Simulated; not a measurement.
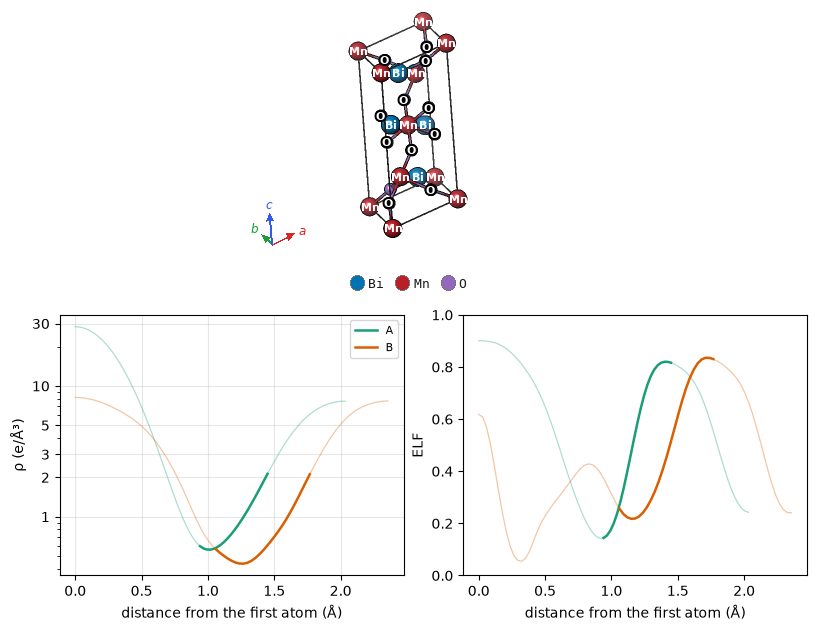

Figure. MnBiO$_{3}$. Valence charge density (pseudo) and ELF along straight lines between neighbouring atoms. Thin, pale parts lie inside the atomic spheres. The structure is drawn too.

Space group R-3c; Hubbard U of 3.9 eV on Mn d only; spin-polarised.

All numbers below come from DFT PBE+U, scalar-relativistic, plane waves, PAW.

In a PAW calculation such maps are meaningful between the atoms, not at the nuclei.

```
Bi Mn O
1.0
     2.82782   -4.89793    0.00000
    -2.82782   -4.89793    0.00000
     0.00000   -3.26528   -8.93565
Bi Mn O
4 4 12
Direct
  0.62500 0.62500 0.12500
  0.12500 0.12500 0.62500
  0.87500 0.87500 0.37500
  0.37500 0.37500 0.87500
  0.50000 0.50000 0.50000
  0.00000 0.00000 0.00000
  0.75000 0.75000 0.75000
  0.25000 0.25000 0.25000
  0.54170 0.70830 0.62500
  0.04170 0.20830 0.12500
  0.70830 0.12500 0.62500
  0.20830 0.62500 0.12500
  0.12500 0.54170 0.62500
  0.62500 0.04170 0.12500
  0.95830 0.79170 0.87500
  0.45830 0.29170 0.37500
  0.79170 0.37500 0.87500
  0.29170 0.87500 0.37500
  0.37500 0.95830 0.87500
  0.87500 0.45830 0.37500
```

Which curve belongs to which contact (Bi–O and Mn–O)? The first atom named is at distance zero.

Curve A: Mn–O (2.03 Å): ρ at the midpoint is about 0.56 e/Å³; the ELF peaks at about 0.80 in the valence shell of O, 0.6 Å from its nucleus, and is about 0.20 at the midpoint; no shared electron pair shows on this line. Curve B: Bi–O (2.36 Å): the density is about 0.46 e/Å³ at the midpoint; the ELF peaks at about 0.85 in the valence shell of O, 0.6 Å from its nucleus, and drops to about 0.20 between the two atoms; no shared electron pair shows on this line.

Time and hardware: the PBE+U single point behind this (20 atoms in its input) needed 39 s (wall time) on 8 threads of Arm Neoverse V2, with a peak memory of 3.3 GiB. The command was `dft run input.yaml --threads 8 --pin off --max-ram 14336MiB --backend cpu --events-out ev --progress --plain --runs-dir out`. The host was shared with other jobs. The program was a development build.
